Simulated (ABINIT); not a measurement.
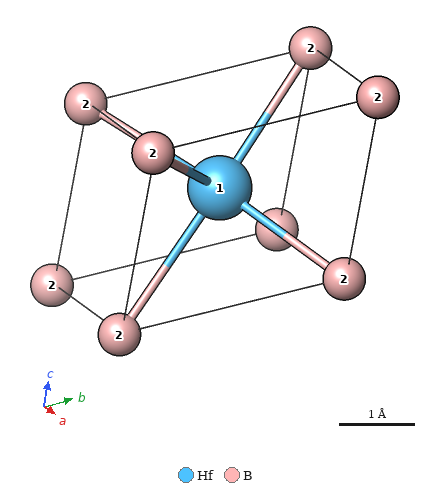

Fig. 1: The structure as given in the input (ball-and-stick view of the cell of the calculation, seen slightly off an axis; atoms are numbered from 1 in the order of the input). An atom can appear more than once, as a periodic image. Near neighbours in the periodic cell (some may lie outside the picture): Hf has 6 B at 2.24 to 2.39 Å; B has 6 Hf at 2.24 to 2.39 Å.

**Run report: HfB, single-point calculation (part 1 of 3)**

HfB (2 atoms in the cell), computed with Kohn-Sham DFT of a periodic cell, r2SCAN, JTH PAW PBE v2.0, no spin polarisation (ABINIT 10.8.3).

The structure derives from an entry of the Crystallography Open Database.

What the program printed:
```
.Version 10.8.3 of ABINIT
 Symmetries : space group P1 (#  1); Bravais aP (primitive triclinic)
================================================================================
 Values of the parameters that define the memory need of the present run
     intxc =       0    ionmov =       0      iscf =      17    lmnmax =      18
     lnmax =       6     mgfft =      30  mpssoang =       3    mqgrid =    3001
     natom =       2  nloc_mem =       2    nspden =       1   nspinor =       1
    nsppol =       1      nsym =       1    n1xccc =       1    ntypat =       2
    occopt =       7   xclevel =       2
       mpw =         887          nfft =       27000          nkpt =          63
 PAW method is used; the additional fine FFT grid is defined by:
   mgfftf=        40    nfftf =     64000
================================================================================
================================================================================

--------------------------------------------------------------------------------
------------- Echo of variables that govern the present computation ------------
--------------------------------------------------------------------------------
 -outvars: echo values of preprocessed input variables --------
            acell      6.1734202868E+00  6.1734202868E+00  6.1734202868E+00 Bohr
              amu      1.78490000E+02  1.08110000E+01
          chkprim           0
      chksymtnons           0
             ecut      2.30000000E+01 Hartree
           enunit           1
              ixc     -497498
         kptrlatt        5    0    0      0    5    0      0    0    5
          kptrlen      3.08671014E+01
            natom           2
            nband          12
            ngfft          30      30      30
          ngfftdg          40      40      40
             nkpt          63
            nstep         100
             nsym           1
           ntypat           2
           occopt           7
        pawecutdg      4.50000000E+01 Hartree
         pawxcdev           0
           prtden           0
        prtebands           0
           prteig           0
          prtkden           1
           prtvol           2
            prtwf           0
            rprim      0.0000000000E+00  7.0710678120E-01  7.0710678120E-01
                       7.0710678120E-01  0.0000000000E+00  7.0710678120E-01
                       7.0710678120E-01  7.0710678120E-01  0.0000000000E+00
          spgroup           1
           tolsym      1.00000000E-06
           tolvrs      1.00000000E-07
           tsmear      3.67493222E-03 Hartree
            typat      1  2
          usekden           1
           useylm           1
           xangst      2.3559020100E+00  2.3221298100E+00  2.3289604800E+00
                      -2.9048250000E-02 -3.8872680000E-02 -3.4735470000E-02
            xcart      4.4520095784E+00  4.3881893697E+00  4.4010974653E+00
                      -5.4893236937E-02 -7.3458718980E-02 -6.5640525155E-02
             xred      4.9679400032E-01  5.1141400033E-01  5.0845700033E-01
                      -9.6450000063E-03 -5.3920000035E-03 -7.1830000047E-03
            znucl       72.00000    5.00000

================================================================================

 chkinp: Checking input parameters for consistency.

================================================================================
== DATASET  1 ==================================================================

--- !DatasetInfo
iteration_state: {dtset: 1, }
dimensions: {natom: 2, nkpt: 63, mband: 12, nsppol: 1, nspinor: 1, nspden: 1, mpw: 887, }
cutoff_energies: {ecut:  23.0, pawecutdg:  45.0, }
electrons: {nelect:   1.50000000E+01, charge:   0.00000000E+00, occopt:   7.00000000E+00, tsmear:   3.67493222E-03, }
meta: {optdriver: 0, ionmov: 0, optcell: 0, iscf: 17, paral_kgb: 0, }
...

 Real(R)+Recip(G) space primitive vectors, cartesian coordinates (Bohr,Bohr^-1):
 R(1)=  0.0000000  4.3652673  4.3652673  G(1)= -0.1145405  0.1145405  0.1145405
 R(2)=  4.3652673  0.0000000  4.3652673  G(2)=  0.1145405 -0.1145405  0.1145405
 R(3)=  4.3652673  4.3652673  0.0000000  G(3)=  0.1145405  0.1145405 -0.1145405
 Unit cell volume ucvol=  1.6636522E+02 bohr^3
 Angles (23,13,12)=  6.00000000E+01  6.00000000E+01  6.00000000E+01 degrees

 Coarse grid specifications (used for wave-functions):

 getcut: wavevector=  0.0000  0.0000  0.0000  ngfft=  30  30  30
         ecut(hartree)=     23.000   => boxcut(ratio)=   2.25345

 getcut : COMMENT -
  Note that boxcut > 2.2 ; recall that boxcut=Gcut(box)/Gcut(sphere) = 2
  is sufficient for exact treatment of convolution.
  Such a large boxcut is a waste : you could raise ecut
  e.g. ecut=   29.198773 Hartrees makes boxcut=2

 Fine grid specifications (used for densities):

 getcut: wavevector=  0.0000  0.0000  0.0000  ngfft=  40  40  40
         ecut(hartree)=     45.000   => boxcut(ratio)=   2.14567

--- Pseudopotential description ------------------------------------------------
- pspini: atom type   1  psp file is ./Hf.GGA_PBE-JTH.xml
 Pseudopotential format is: paw10
 basis_size (lnmax)=  6 (lmn_size= 18), orbitals=   0   0   1   1   2   2
 Spheres core radius: rc_sph= 2.41119446
 Shapefunction is SIN type: shapef(r)=[sin(pi*r/rshp)/(pi*r/rshp)]**2
 Radius for shape functions =  2.41119446
 Compensation charge density is not taken into account in XC energy/potential

- pspini: atom type   2  psp file is ./B.GGA_PBE-JTH.xml
 Pseudopotential format is: paw10
 basis_size (lnmax)=  4 (lmn_size=  8), orbitals=   0   0   1   1
 Spheres core radius: rc_sph= 1.70616958
 Shapefunction is SIN type: shapef(r)=[sin(pi*r/rshp)/(pi*r/rshp)]**2
 Radius for shape functions =  1.40269776
 Compensation charge density is not taken into account in XC energy/potential

   1.45535762E+03                                ecore*ucvol(ha*bohr**3)
--------------------------------------------------------------------------------

================================================================================

--- !BeginCycle
iteration_state: {dtset: 1, }
solver: {iscf: 17, nstep: 100, nline: 4, wfoptalg: 10, }
tolerances: {tolvrs: 1.00E-07, }
...

     iter   Etot(hartree)      deltaE(h)  residm     nres2
 ETOT  1  -11.019342110046    -1.102E+01 4.148E+00 6.282E+00
 ETOT  2  -12.024251238194    -1.005E+00 9.928E-02 7.423E-01
 ETOT  3  -12.026457491911    -2.206E-03 3.899E-02 7.436E-02
 ETOT  4  -12.026618931669    -1.614E-04 6.360E-03 1.453E-02
 ETOT  5  -12.026636902467    -1.797E-05 9.722E-03 1.432E-04
 ETOT  6  -12.026639897514    -2.995E-06 4.405E-03 3.192E-05
 ETOT  7  -12.026639913314    -1.580E-08 7.164E-03 1.896E-06
 ETOT  8  -12.026639914830    -1.516E-09 1.700E-03 2.495E-07
 ETOT  9  -12.026639914684     1.458E-10 2.466E-03 8.415E-09

 At SCF step    9       nres2   =  8.42E-09 < tolvrs=  1.00E-07 =>converged.

Result for kinetic energy density :

--------------------------------------------------------------------------------
 Total kinetic energy density [Ha/Bohr^3]
)     Maximum=    2.1384E-01  at reduced coord.    0.9750    0.0000    0.0000
)     Minimum=    6.8341E-03  at reduced coord.    0.7500    0.7500    0.7500
   Integrated=    7.2201E+00
--------------------------------------------------------------------------------

 Cartesian components of stress tensor (hartree/bohr^3)
  sigma(1 1)= -1.11392813E-03  sigma(3 2)=  4.24269666E-05
  sigma(2 2)= -1.08029060E-03  sigma(3 1)=  5.64543506E-05
  sigma(3 3)= -1.08367546E-03  sigma(2 1)=  5.43439753E-05

--- !ResultsGS
iteration_state: {dtset: 1, }
comment   : Summary of ground state results
lattice_vectors:
- [  0.0000000,   4.3652673,   4.3652673, ]
- [  4.3652673,   0.0000000,   4.3652673, ]
- [  4.3652673,   4.3652673,   0.0000000, ]
lattice_lengths: [   6.17342,    6.17342,    6.17342, ]
lattice_angles: [ 60.000,  60.000,  60.000, ] # degrees, (23, 13, 12)
lattice_volume:   1.6636522E+02
convergence: {deltae:  1.458E-10, res2:  8.415E-09, residm:  2.466E-03, diffor: null, }
etotal    :  -1.20266399E+01
entropy   :   0.00000000E+00
fermie    :  -1.45572571E-02
cartesian_stress_tensor: # hartree/bohr^3
- [ -1.11392813E-03,   5.43439753E-05,   5.64543506E-05, ]
- [  5.43439753E-05,  -1.08029060E-03,   4.24269666E-05, ]
- [  5.64543506E-05,   4.24269666E-05,  -1.08367546E-03, ]
pressure_GPa:   3.2146E+01
xred      :
- [  4.9679E-01,   5.1141E-01,   5.0846E-01, Hf]
- [ -9.6450E-03,  -5.3920E-03,  -7.1830E-03,  B]
cartesian_forces: # hartree/bohr
- [ -1.64331074E-02,  -1.05674806E-02,  -1.11855026E-02, ]
- [  1.64331074E-02,   1.05674806E-02,   1.11855026E-02, ]
force_length_stats: {min:   2.25129770E-02, max:   2.25129770E-02, mean:   2.25129770E-02, }
...

 Integrated electronic density in atomic spheres:
 ------------------------------------------------
 Atom  Sphere_radius  Integrated_density
    1        2.41119          9.76365992
    2        1.70617          1.85000764

================================================================================

 ----iterations are completed or convergence reached----

 Mean square residual over all n,k,spin=   83.206E-07; max=  24.663E-04
   0.0000  0.0000  0.0000    1  1.12097E-04 kpt; spin; max resid(k); each band:
  1.03E-11 4.86E-12 4.08E-12 4.29E-12 9.85E-12 5.52E-10 2.10E-11 2.73E-10
  1.49E-09 3.53E-10 6.70E-07 1.12E-04
   0.2000  0.0000  0.0000    1  9.74106E-05 kpt; spin; max resid(k); each band:
  1.00E-11 8.60E-12 3.35E-12 4.41E-12 2.32E-11 3.86E-11 4.03E-11 3.20E-11
  4.90E-12 5.22E-12 5.57E-11 9.74E-05
   0.4000  0.0000  0.0000    1  1.68286E-08 kpt; spin; max resid(k); each band:
  9.90E-12 2.64E-11 1.47E-12 3.16E-12 5.47E-11 4.46E-11 7.11E-12 6.69E-12
  1.04E-11 6.80E-12 2.40E-11 1.68E-08
   0.0000  0.2000  0.0000    1  1.46605E-05 kpt; spin; max resid(k); each band:
  9.54E-12 1.06E-11 2.34E-12 3.95E-12 2.66E-11 4.81E-11 2.30E-11 3.42E-11
  5.52E-12 4.49E-12 3.81E-11 1.47E-05
   0.2000  0.2000  0.0000    1  2.90352E-10 kpt; spin; max resid(k); each band:
  8.40E-12 6.39E-12 7.05E-12 6.25E-12 3.35E-11 5.78E-12 7.99E-12 3.67E-11
  3.60E-11 2.68E-12 2.90E-10 1.24E-10
   0.4000  0.2000  0.0000    1  1.20714E-08 kpt; spin; max resid(k); each band:
  8.91E-12 1.47E-11 5.86E-12 7.13E-12 4.82E-11 3.89E-11 3.44E-11 3.09E-11
  1.96E-11 5.39E-12 3.39E-11 1.21E-08
  -0.4000  0.2000  0.0000    1  6.28437E-04 kpt; spin; max resid(k); each band:
  9.78E-12 1.99E-11 1.19E-11 2.99E-12 6.53E-11 1.83E-11 4.60E-11 2.76E-11
  1.64E-11 4.88E-12 1.92E-11 6.28E-04
  -0.2000  0.2000  0.0000    1  8.77563E-11 kpt; spin; max resid(k); each band:
  9.60E-12 1.50E-11 1.15E-11 1.49E-12 5.15E-11 2.62E-11 3.56E-11 4.00E-12
  3.35E-12 2.06E-11 3.13E-11 8.78E-11
   0.0000  0.4000  0.0000    1  2.12928E-09 kpt; spin; max resid(k); each band:
  7.10E-12 3.46E-11 1.24E-12 1.51E-12 5.98E-11 5.96E-11 5.99E-12 4.63E-12
  9.71E-12 6.60E-12 3.34E-11 2.13E-09
   0.2000  0.4000  0.0000    1  2.58797E-09 kpt; spin; max resid(k); each band:
  9.54E-12 1.81E-11 5.19E-12 7.17E-12 4.83E-11 3.40E-11 3.56E-11 2.79E-11
  1.71E-11 9.09E-12 6.13E-11 2.59E-09
   0.4000  0.4000  0.0000    1  1.88817E-08 kpt; spin; max resid(k); each band:
  7.53E-12 2.21E-11 1.24E-11 1.27E-11 1.75E-11 5.23E-11 1.69E-12 4.73E-11
  4.48E-11 1.65E-12 1.59E-08 1.89E-08
  -0.4000  0.4000  0.0000    1  5.47631E-06 kpt; spin; max resid(k); each band:
  7.11E-12 2.71E-11 1.46E-11 1.11E-11 1.89E-11 2.59E-11 1.03E-10 2.86E-11
  1.84E-11 9.73E-10 3.20E-09 5.48E-06
  -0.2000  0.4000  0.0000    1  6.45368E-05 kpt; spin; max resid(k); each band:
  8.94E-12 2.46E-11 1.06E-11 2.19E-12 6.18E-11 2.17E-11 3.81E-11 2.76E-11
  1.49E-11 4.81E-12 3.46E-11 6.45E-05
   0.0000  0.0000  0.2000    1  5.24810E-05 kpt; spin; max resid(k); each band:
  8.54E-12 8.88E-12 4.14E-12 3.86E-12 2.40E-11 4.26E-11 3.22E-11 2.45E-11
  4.44E-12 4.96E-12 2.09E-11 5.25E-05
   0.2000  0.0000  0.2000    1  2.67357E-09 kpt; spin; max resid(k); each band:
  9.70E-12 4.60E-12 7.80E-12 7.56E-12 3.73E-11 4.72E-12 1.07E-11 3.28E-11
  4.26E-11 2.99E-12 4.80E-10 2.67E-09
   0.4000  0.0000  0.2000    1  2.97371E-08 kpt; spin; max resid(k); each band:
  1.04E-11 1.72E-11 5.32E-12 1.00E-11 4.62E-11 3.38E-11 3.44E-11 3.51E-11
  1.70E-11 6.68E-12 4.74E-11 2.97E-08
  -0.4000  0.0000  0.2000    1  4.29046E-04 kpt; spin; max resid(k); each band:
  9.25E-12 2.17E-11 9.15E-12 3.27E-12 5.79E-11 1.90E-11 4.94E-11 3.13E-11
  1.44E-11 5.95E-12 2.50E-11 4.29E-04
  -0.2000  0.0000  0.2000    1  4.88381E-11 kpt; spin; max resid(k); each band:
  9.43E-12 1.33E-11 9.99E-12 1.40E-12 4.88E-11 2.83E-11 3.50E-11 5.07E-12
  2.96E-12 1.36E-11 2.44E-11 3.87E-11
   0.0000  0.2000  0.2000    1  1.83160E-08 kpt; spin; max resid(k); each band:
  9.63E-12 6.63E-12 6.97E-12 7.50E-12 3.55E-11 5.46E-12 7.36E-12 3.89E-11
  3.34E-11 7.68E-11 1.83E-08 3.66E-09
```

Cost: the r2SCAN single point behind this (2 atoms in its input) needed 88 s (wall time) on one thread of Arm Neoverse V1. Launch command: `abinit run.abi > log 2>&1`. The host was shared, so the time is rough.
